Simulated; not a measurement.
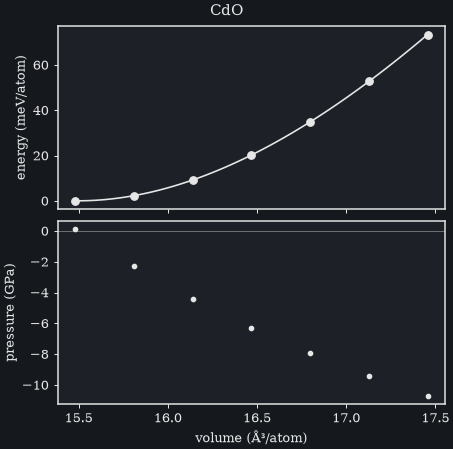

The plot gives the computed energy and pressure against volume for CdO, space group P6_3mc (No. 186).

Cell as given: a = 3.644 Å, b = 3.644 Å, c = 5.728 Å, α = 90.00°, β = 90.00°, γ = 120.00°; 4 atoms.

Calculation: plane-wave DFT, no spin polarisation; energies at scaled volumes of the given cell, shape and fractions fixed, counted from the fit's minimum, third-order Birch-Murnaghan fit. Level: LDA.

```tsv
setting	value
k mesh	8×8×5
occupations	Fermi–Dirac
smearing width	0.05 eV
potentials	built-in PAW
wave cutoff	420 eV
density cutoff	1680 eV
```

Give the values behind the plot as a table.

```tsv
volume (Å³/atom)	energy (meV/atom)	pressure (GPa)
15.48	0.00	0.10
15.81	2.30	-2.29
16.14	9.19	-4.40
16.47	20.19	-6.28
16.80	34.86	-7.94
17.13	52.70	-9.41
17.46	73.39	-10.70
```

Note: the fit and the printed pressures may not fully agree, or the minimum may lie near the end of the range; the atomic fractions, and in a volume scan the shape, are frozen while scaling, which makes layered, chain and framework solids too stiff.

Timing: the LDA equation of state behind this (4 atoms in its input) took 20 s of wall time on 2 threads of Arm Neoverse V1. The host was shared with other jobs. The program was a development build.
